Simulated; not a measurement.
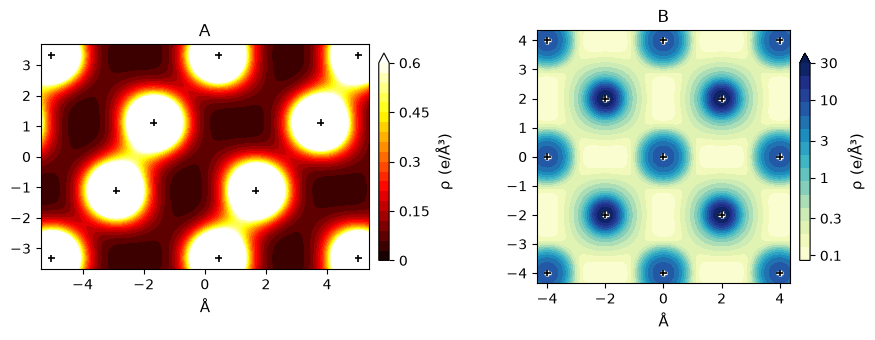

The valence electron density of 2 systems, each on a plane through atoms (crosses mark nuclei in the plane).

The calculation used an electronic-structure code, DFT, PBE, PAW with the program's default frozen-core files, scalar-relativistic.

System 1: As, the (110) plane of the conventional cell. Space group R-3m; not relaxed (largest force 0.4 eV/Å); computed pressure about 3 GPa in this cell.

```cif
data_structure
_symmetry_space_group_name_H-M 'P 1'
_symmetry_Int_Tables_number 1
_cell_length_a 3.8370
_cell_length_b 3.8370
_cell_length_c 10.0390
_cell_angle_alpha 90.000
_cell_angle_beta 90.000
_cell_angle_gamma 120.000
_cell_volume 128.00
loop_
_atom_site_label
_atom_site_type_symbol
_atom_site_fract_x
_atom_site_fract_y
_atom_site_fract_z
_atom_site_occupancy
As1 As 0.00000 0.00000 0.22754 1
As2 As 0.66667 0.33333 0.56087 1
As3 As 0.33333 0.66667 0.89421 1
As4 As 0.66667 0.33333 0.10579 1
As5 As 0.33333 0.66667 0.43913 1
As6 As 0.00000 0.00000 0.77246 1
```

System 2: ScAs, the (001) plane of the conventional cell. Space group I4/mmm; computed pressure about −4 GPa in this cell.

```cif
data_structure
_symmetry_space_group_name_H-M 'P 1'
_symmetry_Int_Tables_number 1
_cell_length_a 3.9963
_cell_length_b 3.9963
_cell_length_c 5.4870
_cell_angle_alpha 90.000
_cell_angle_beta 90.000
_cell_angle_gamma 90.000
_cell_volume 87.63
loop_
_atom_site_label
_atom_site_type_symbol
_atom_site_fract_x
_atom_site_fract_y
_atom_site_fract_z
_atom_site_occupancy
Sc1 Sc 0.00000 0.00000 0.00000 1
Sc2 Sc 0.50000 0.50000 0.50000 1
As1 As 0.50000 0.50000 0.00000 1
As2 As 0.00000 0.00000 0.50000 1
```

Q: Match each panel to its system.

A: Panel A is system 1, As: the plane holds As. As–As (2.53 Å): the density is about 0.49 e/Å³ at the midpoint. Panel B is system 2, ScAs: the plane holds Sc and As. Sc–As (2.83 Å): ρ is about 0.25 e/Å³ halfway.

Of two timed runs behind this (inputs of 2 atoms), the shorter needed 3.7 s of wall time and the longer 13 s, on one thread of Intel Xeon 6975P-C (Granite Rapids) or Intel Xeon Platinum 8175M (Skylake/Cascade Lake). Launch command: `dft run input.yaml --threads 1 --pin off --max-ram 2048MiB --backend cpu --events-out ev --progress --plain --runs-dir out`. The hosts were shared, so the times are rough. The program was a development build.
